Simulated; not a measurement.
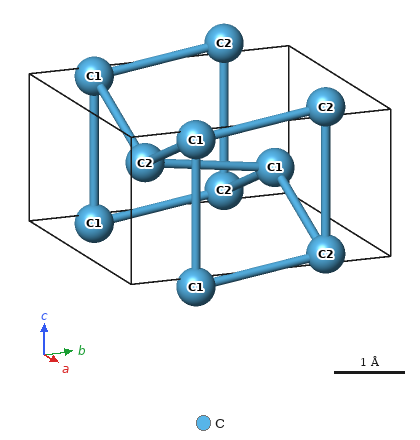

Fig. 1: The structure as given in the input (ball-and-stick view of the cell 2 times as large as that of the calculation, set on its symmetry axes, seen slightly off an axis; atoms are numbered from 1 in the order of the input).

## C: one change and its effect

System: C (Imma, 2 atoms in the cell).
Method of run A: DFT PBEsol, scalar-relativistic, plane waves, PAW, no spin polarisation.

The structure was made by swapping elements on the sites of another compound; it need not be a known phase. Text and figures count atoms from 1; the logs count them from 0 in places.

## Input file, run A
```yaml
crystal:
  lattice:
    - [-1.8988507452, 2.0167463506, 1.0932128964]
    - [1.8988507452, -2.0167463506, 1.0932128964]
    - [1.8988507452, 2.0167463506, -1.0932128964]
  atoms:
    - { symbol: C, position: [0.185943, 0.935943, 0.25] }
    - { symbol: C, position: [0.814057, 0.064057, 0.75] }
basis:
  ecutwfc: 420
kpoints:
  mp_grid: { grid: [10, 10, 10] }
hamiltonian:
  xc: pbesol
scf:
  occupations: { method: gaussian, width: 0.1 }
output:
  forces: true
  stress: true
  eigenvalues: true
```

Hardware: 1 thread of an x86-64 CPU, shared host.

## Output, shortened to warnings, some set-up lines, iterations and results (run A)
```
Basis set: ecut = 420 eV, 327 PW (Γ), exchange–correlation on 40×40×40 points (8 copies of the dense FFT grid, shifted against one another)
Symmetry: 8 space group operations
k-points: 171 of 1000
Initial density: superposition of atomic densities (neutral atoms: chi_scale 0, normalization atom), corrected by the library's trained network
[...]
SCF iter   1: F=—  HF=-485.945620 eV  |F-HF|=—  |Δ(HF+E_count)|=         —  Δρ=6.69e-3  dr2=5.31e-3  ethr=1.77e-3  ⟨swp⟩=4.2  Hψ=8629  notcnv=0
SCF iter   2: F=—  HF=-485.943458 eV  |F-HF|=—  |Δ(HF+E_count)|=   2.16e-3  Δρ=3.92e-3  dr2=1.92e-3  ethr=6.64e-5  ⟨swp⟩=1.0  Hψ=2736  notcnv=0
SCF iter   3: F=—  HF=-485.942836 eV  |F-HF|=—  |Δ(HF+E_count)|=   6.22e-4  Δρ=2.98e-4  dr2=8.14e-6  ethr=2.39e-5  ⟨swp⟩=2.7  Hψ=2044  notcnv=0
SCF iter   4: F=—  HF=-485.942832 eV  |F-HF|=—  |Δ(HF+E_count)|=   3.63e-6  Δρ=6.86e-5  dr2=4.02e-7  ethr=1.02e-7  ⟨swp⟩=2.0  Hψ=1857  notcnv=0
SCF iter   5: F=-485.942832 eV  HF=-485.942832 eV  |F-HF|=4.28e-9  |Δ(HF+E_count)|=   4.56e-8  Δρ=8.54e-6  dr2=6.91e-9  ethr=5.02e-9  ⟨swp⟩=1.8  Hψ=1737  notcnv=0
SCF iter   6: F=-485.942832 eV  HF=-485.942832 eV  |F-HF|=6.18e-11  |Δ(HF+E_count)|=   3.34e-9  Δρ=1.05e-6  dr2=6.70e-11  ethr=8.64e-11  ⟨swp⟩=1.9  Hψ=4396  notcnv=0
SCF 1 converged in 6 iterations: F = -485.942832 eV  dr2 = 6.70e-11
SCF converged after 6 iterations
Free energy (F): -485.942832 eV
Harris-Foulkes:  -485.942832 eV  (|F-HF|=6.18e-11)
Internal energy: -485.938793 eV  (E = F + TS)
E sigma→0 (E₀):  -485.940812 eV
Entropy (-TS):   -0.004039 eV (-2.020 meV/atom)
Fermi energy:    7.827805 eV
--- Per-component energies (eV) ---
  E_band       = 11.056521
  E_kinetic    = 150.334566
  E_local      = -105.851218  (includes V_loc(G=0)·N_el)
  E_nonlocal   = 53.967104
  E_hartree    = 15.701553
  E_xc         = -88.860751
  E_vxc        = -110.083536  (∫ρ·V_xc dr)
  E_paw        = -186.869684  (= ΣΔE_a)
  E_vpaw       = -8.713468  (= ΣTr[D̂ρ^β])
  E_aug_tail   = 0.000005  (compensation charges beyond the density's cutoff)
  E_ewald      = -324.402568
  E_core_change = 0.042201  (= ΣΔE_core)
  E_smearing   = -0.004039  (= −TS)
  E_closure    = 0.000000  (closes the sum)
  Σ components = -485.942832   (vs F -485.942832, Δ=0.00e0)
--- Forces (eV/Å), atoms counted from 1 ---
  atom   1  C      0.00000000     0.00000000    -0.90498916
  atom   2  C      0.00000000     0.00000000     0.90498916
  max |Σ_I F_I| component: 0.00e0 eV/Å
--- Stress (GPa, compression-positive) ---
      -49.451581       0.000000       0.000000
        0.000000     -75.963439       0.000000
        0.000000       0.000000     -43.396632
  P = ⅓ Tr σ = -56.2706 GPa (-562.706 kbar)
```

For run B the input was changed thus:
```diff
-  mp_grid: { grid: [10, 10, 10] }
+  mp_grid: { grid: [22, 22, 22] }
```

What does this change do to the results?

The free energy of run B is 5.1 meV per atom lower, which measures how much it depends on this numerical setting. The pressure goes from −56.27 to −56.86 GPa. The number of SCF iterations is the same. The irreducible k-points go from 171 to 1530.

## Output, shortened to warnings, some set-up lines, iterations and results (run B)
```
Basis set: ecut = 420 eV, 327 PW (Γ), exchange–correlation on 40×40×40 points (8 copies of the dense FFT grid, shifted against one another)
Symmetry: 8 space group operations
k-points: 1530 of 10648
Initial density: superposition of atomic densities (neutral atoms: chi_scale 0, normalization atom), corrected by the library's trained network
[...]
SCF iter   1: F=—  HF=-485.955961 eV  |F-HF|=—  |Δ(HF+E_count)|=         —  Δρ=6.90e-3  dr2=5.69e-3  ethr=1.77e-3  ⟨swp⟩=4.1  Hψ=77231  notcnv=0
SCF iter   2: F=—  HF=-485.953704 eV  |F-HF|=—  |Δ(HF+E_count)|=   2.26e-3  Δρ=4.03e-3  dr2=2.04e-3  ethr=7.11e-5  ⟨swp⟩=1.0  Hψ=24480  notcnv=0
SCF iter   3: F=—  HF=-485.953035 eV  |F-HF|=—  |Δ(HF+E_count)|=   6.69e-4  Δρ=3.03e-4  dr2=8.48e-6  ethr=2.55e-5  ⟨swp⟩=2.7  Hψ=18276  notcnv=0
SCF iter   4: F=—  HF=-485.953030 eV  |F-HF|=—  |Δ(HF+E_count)|=   4.43e-6  Δρ=6.67e-5  dr2=3.70e-7  ethr=1.06e-7  ⟨swp⟩=2.0  Hψ=16554  notcnv=0
SCF iter   5: F=-485.953030 eV  HF=-485.953030 eV  |F-HF|=4.38e-9  |Δ(HF+E_count)|=   3.65e-8  Δρ=8.72e-6  dr2=7.21e-9  ethr=4.62e-9  ⟨swp⟩=1.9  Hψ=16086  notcnv=0
SCF iter   6: F=-485.953030 eV  HF=-485.953030 eV  |F-HF|=6.12e-11  |Δ(HF+E_count)|=   3.42e-9  Δρ=1.07e-6  dr2=6.96e-11  ethr=9.01e-11  ⟨swp⟩=1.7  Hψ=39302  notcnv=0
SCF 1 converged in 6 iterations: F = -485.953030 eV  dr2 = 6.96e-11
SCF converged after 6 iterations
Free energy (F): -485.953030 eV
Harris-Foulkes:  -485.953030 eV  (|F-HF|=6.12e-11)
Internal energy: -485.949885 eV  (E = F + TS)
E sigma→0 (E₀):  -485.951458 eV
Entropy (-TS):   -0.003146 eV (-1.573 meV/atom)
Fermi energy:    7.877290 eV
--- Per-component energies (eV) ---
  E_band       = 11.031861
  E_kinetic    = 150.315359
  E_local      = -105.794290  (includes V_loc(G=0)·N_el)
  E_nonlocal   = 53.919502
  E_hartree    = 15.685753
  E_xc         = -88.839882
  E_vxc        = -110.057607  (∫ρ·V_xc dr)
  E_paw        = -186.875964  (= ΣΔE_a)
  E_vpaw       = -8.722577  (= ΣTr[D̂ρ^β])
  E_aug_tail   = 0.000005  (compensation charges beyond the density's cutoff)
  E_ewald      = -324.402568
  E_core_change = 0.042201  (= ΣΔE_core)
  E_smearing   = -0.003146  (= −TS)
  E_closure    = 0.000000  (closes the sum)
  Σ components = -485.953030   (vs F -485.953030, Δ=0.00e0)
--- Forces (eV/Å), atoms counted from 1 ---
  atom   1  C      0.00000000     0.00000000    -0.89905739
  atom   2  C      0.00000000     0.00000000     0.89905739
  max |Σ_I F_I| component: 0.00e0 eV/Å
--- Stress (GPa, compression-positive) ---
      -54.365309       0.000000       0.000000
        0.000000     -75.360588       0.000000
        0.000000       0.000000     -40.862394
  P = ⅓ Tr σ = -56.8628 GPa (-568.628 kbar)
```

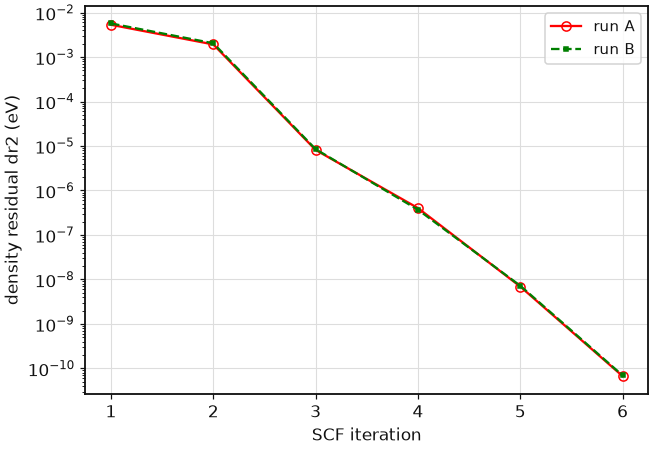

Fig. 2: Convergence of the two runs: density residual dr2 against the SCF iteration. Run A takes 6 iterations in all, and run B takes 6.

## The two runs side by side

| quantity | run A | run B |
| --- | --- | --- |
| outcome | converged | converged |
| free energy per atom (eV) | −242.9714 | −242.9765 |
| energy per atom, smearing taken to zero (eV) | −242.9704 | −242.9757 |
| gap on the mesh (eV) | 0.00 | 0.00 |
| pressure (GPa) | −56.27 | −56.86 |
| largest force (eV/Å) | 0.905 | 0.899 |
| SCF iterations | 6 | 6 |
| irreducible k-points | 171 | 1530 |
| plane waves at Γ | 327 | 327 |
| wall time (shared host) | 0.89 s | 6.8 s |

For run A: The cell is under a tension of 56 GPa at this level, so it is not at its equilibrium volume.
